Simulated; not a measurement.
One cell, run at 4 values of the density cutoff.
The run: NbP$_{2}$ (C2/m, 6 atoms in the cell), by DFT PBEsol, scalar-relativistic, plane waves, PAW; cutoff 420 eV, 12×12×6 k-mesh, Gaussian smearing of 0.1 eV.
ΔE is the free energy less its value at the largest setting, 3780 eV.
Dashed lines or grey bands mark the tolerance: 1 meV/atom and 0.1 GPa.
The atoms sit off their equilibrium sites.
Values: 840 eV, 1260 eV, 1680 eV and 3780 eV.

Question: How do the results converge (to 1 meV/atom and 0.1 GPa)?

Answer: The free energy is within 1 meV/atom of the largest setting's value at every setting shown, 840 eV included. The largest deviation is 0.2 meV/atom. The pressure is within 0.1 GPa of the largest setting's value at every setting shown, 840 eV included. The largest deviation is 0.01 GPa.

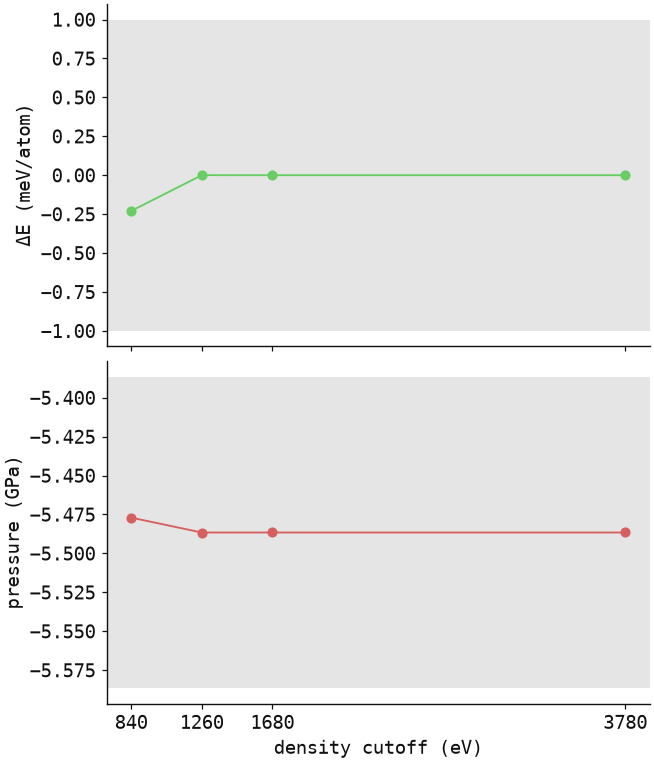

Cost: 4 timed runs behind this (PBEsol single point; inputs of 6 atoms) needed 44 to 77 s of wall time each, on one thread of Arm Neoverse V2 or Intel Xeon Platinum 8259CL (Skylake/Cascade Lake). The hosts were shared with other jobs. The program was a development build.
